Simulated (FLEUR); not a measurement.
# Energy of Zn along an even scaling of the cell

System: Zn (P6₃/mmc, 2 atoms in the cell).
Method: Kohn-Sham DFT of a periodic cell, PBEsol, all-electron, no spin polarisation (FLEUR MaX-R8.1 (later development tree)).

The 7 runs differ only in the geometry, by an even scaling of the cell at fixed fractional positions. The structure derives from an entry of the Crystallography Open Database.

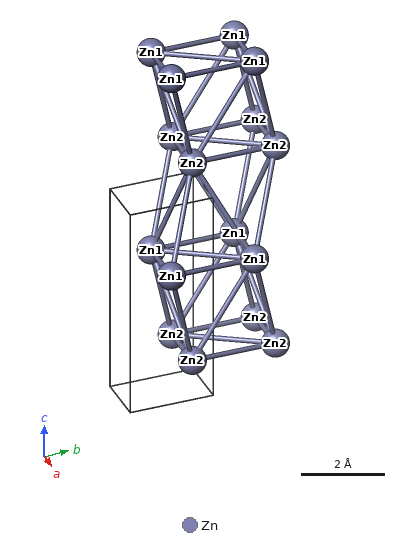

Figure 1. The structure of run 4 (ball-and-stick view of the cell of the calculation, repeated 2 × 2 × 2, seen slightly off an axis; atoms are numbered from 1 in the order of the input). An atom can appear more than once, as a periodic image.

**Input of run 4**
```
<?xml version="1.0" encoding="UTF-8" standalone="no"?>
<fleurInput fleurInputVersion="0.39">
   <comment>
      Zn                                                                                                  
   </comment>
   <calculationSetup>
      <cutoffs Kmax="4.32" Gmax="13.4" GmaxXC="13.4" numbands="0"/>
      <scfLoop itmax="60" minDistance="0.00001" maxIterBroyd="15" imix="Anderson" alpha="0.05" precondParam="0.0" spinf="2.0" sdNocoIR="T"/>
      <coreElectrons ctail="T" frcor="F" kcrel="0" coretail_lmax="0"/>
      <xcFunctional name="PBEs" relativisticCorrections="F"/>
      <magnetism jspins="1"/>
      <soc l_soc="F" theta="0.0" phi="0.0" spav="F"/>
      <expertModes spex="0" secvar="F"/>
      <geometryOptimization l_f="T" forcealpha="1.0" forcemix="BFGS" epsdisp="0.0005" epsforce="0.0002"/>
      <ldaU l_linMix="F" mixParam="0.05" spinf="1.0"/>
   </calculationSetup>
   <cell>
      <bzIntegration valenceElectrons="40.0" mode="hist" fermiSmearingEnergy="0.00183747">
         <kPointListSelection listName="default-1"/>
         <!-- k-points included here -->
         <xi:include xmlns:xi="http://www.w3.org/2001/XInclude" href="kpts.xml"> </xi:include>
      </bzIntegration>
      <!-- symmetry operations included here -->
      <xi:include xmlns:xi="http://www.w3.org/2001/XInclude" href="sym.xml"> </xi:include>
      <bulkLattice scale="1.0">
         <bravaisMatrix>
            <row-1>    5.0455687526819997     0.0000000000000000     0.0000000000000000</row-1>
            <row-2>   -2.5227843763409998     4.3695907163551642     0.0000000000000000</row-2>
            <row-3>    0.0000000000000000     0.0000000000000000     9.3843799347635990</row-3>
         </bravaisMatrix>
      </bulkLattice>
   </cell>
   <atomSpecies>
      <species name="Zinc (Zn)" element="Zn" atomicNumber="30">
         <mtSphere radius="2.27" gridPoints="773" logIncrement="0.016"/>
         <atomicCutoffs lmax="9" lnonsphr="9"/>
         <electronConfig flipSpins="F">
            <coreConfig>(1s1/2) (2s1/2) (2p1/2) (2p3/2)</coreConfig>
            <valenceConfig>(3s1/2) (3p1/2) (3p3/2) (4s1/2) (3d3/2) (3d5/2)</valenceConfig>
         </electronConfig>
         <energyParameters s="4" p="4" d="3" f="4"/>
         <lo type="SCLO" l="0" n="3" eDeriv="0"/>
         <lo type="SCLO" l="1" n="3" eDeriv="0"/>
         <lo type="SCLO" l="1" n="3" eDeriv="1"/>
         <lo type="HELO" l="2" n="4" eDeriv="0"/>
         <lo type="HELO" l="2" n="4" eDeriv="1"/>
         <lo type="SCLO" l="3" n="4" eDeriv="2"/>
      </species>
   </atomSpecies>
   <atomGroups>
      <atomGroup species="Zinc (Zn)">
         <relPos label="                   1">-1.000/3.000 1.000/3.000 -1.000/4.000</relPos>
         <relPos label="                   2">1.000/3.000 -1.000/3.000 1.000/4.000</relPos>
         <force calculate="T" relaxXYZ="TTT"/>
      </atomGroup>
   </atomGroups>
   <output dos="F" band="F" slice="F">
      <checks vchk="F" cdinf="F"/>
      <bandDOS minEnergy="-.5*Htr" maxEnergy="0.5*Htr" sigma="0.015" storeEVData="T"/>
      <vacuumDOS vacdos="F" integ="F" star="F" nstars="0" locx1="0.0" locy1="0.0" locx2="0.0" locy2="0.0" nstm="0" tworkf="0.0"/>
      <unfoldingBand unfoldBand="F" supercellX="1" supercellY="1" supercellZ="1"/>
      <plotting iplot="0" polar="F">
         <plot TwoD="T" vec1="  1.0  0.0  0.0" vec2="  0.0  1.0  0.0" vec3="  0.0  0.0  1.0" zero="  0.0  0.0  0.0" file="plot"/>
      </plotting>
      <chargeDensitySlicing numkpt="0" minEigenval="0.0" maxEigenval="0.0" nnne="0" pallst="F"/>
      <specialOutput eonly="F"/>
      <moessbauerParams electricFieldGradient="T" isomerShift="T" coreHyperfine="T" valenceHyperfine="T"/>
      <magneticCircularDichroism mcd="F" energyLo="-10.0" energyUp="0.0"/>
   </output>
  <!-- We include the file relax.xml here to enable relaxations (see documentation) -->
  <xi:include xmlns:xi="http://www.w3.org/2001/XInclude" href="relax.xml"> <xi:fallback/> </xi:include>
</fleurInput>
```

Command:
```bash
inpgen -f crystal.txt -profile fastHighL; fleur_MPI
```

Run 3 has the same physical settings and fractional positions; its lattice vectors (Å) are:
```
   2.652080    0.000000    0.000000
  -1.326040    2.296769    0.000000
   0.000000    0.000000    4.932670
```

**Results, with one run withheld**

| run | volume per atom (Å³) | free energy per atom, from the lowest run given (meV) |
| --- | --- | --- |
| 1 | 14.410 | 0.00 |
| 2 | 14.716 | 3.81 |
| 3 | 15.023 | ? |
| 4 | 15.330 | 20.33 |
| 5 | 15.636 | 32.27 |
| 6 | 15.943 | 46.24 |
| 7 | 16.249 | 62.02 |

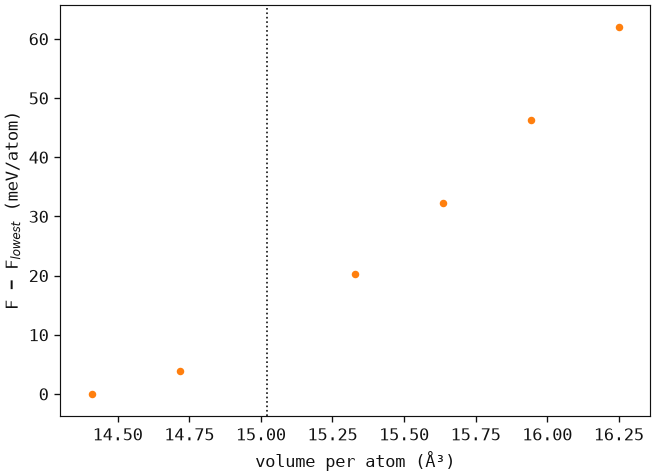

Figure 2. Free energy per atom of the runs given; the dotted line marks run 3.

What should run 3 give?

A cubic polynomial in V^(−2/3) (the Birch–Murnaghan form), fitted to the 6 runs given, misses them by at most 0.02 meV per atom. With x = V^(−2/3) − 0.16185 Å⁻², it reads F = 21.325 − 5123 x + 2.8933e+05 x² + 1.0968e+06 x³ (meV per atom). At run 3 it gives 10.73 meV per atom, and the run itself gives 10.76. The fit has no minimum inside this range.

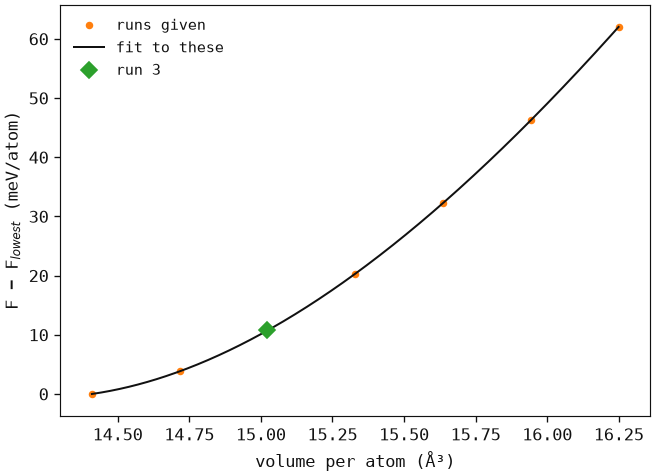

Figure 3. The fit and the withheld run.

**Output (run 3)**
```
Welcome to FLEUR        (www.flapw.de)
      MaX-Release 8.1          (www.max-centre.eu)

 ========== k-point set info ==========
 Selected k-point list: default-1
 k-point list type: mesh
 11 x 11 x 6
 Number of k points: 64

 ------------Calculation Setup---------------------------
 Number of MPI-tasks      :            1
 Number of PE/node        :            1
 Number of OMP-threads    :            1
 Most efficient MPI parallelization for:
           1           2           4           8          16          32          64
 Additional eigenvalue parallelization possible
 Number of basis functions:          371
 Approximate size of matrices (H+S) per k-point:         0.002 GB
 --------------------------------------------------------

 Iteration:     1   Distance:      10.62287305 me/bohr^3

 Iteration:     2   Distance:       8.72327610 me/bohr^3

 Iteration:     3   Distance:       3.99185428 me/bohr^3

 Iteration:     4   Distance:       2.56190122 me/bohr^3

 Iteration:     5   Distance:       1.95568955 me/bohr^3

 Iteration:     6   Distance:       0.09763827 me/bohr^3

 Iteration:     7   Distance:       0.19024657 me/bohr^3

 Iteration:     8   Distance:       0.01862976 me/bohr^3

 Iteration:     9   Distance:       0.02450064 me/bohr^3

 Iteration:    10   Distance:       0.00075559 me/bohr^3

 Iteration:    11   Distance:       0.00035746 me/bohr^3

 Iteration:    12   Distance:       0.00004675 me/bohr^3

 Iteration:    13   Distance:       0.00000511 me/bohr^3

 ********************************************************************
 Run finished successfully
 Stop message:
   all done
 ********************************************************************
```

Wall times with 2 atoms in the input: PBEsol equation of state (6 runs), 28 to 38 s each; PBEsol single point, 73 s. They ran on one thread of Intel Xeon 6975P-C (Granite Rapids). The times give a sense of scale, and aren't a controlled comparison. The hosts were shared, so the times are rough.
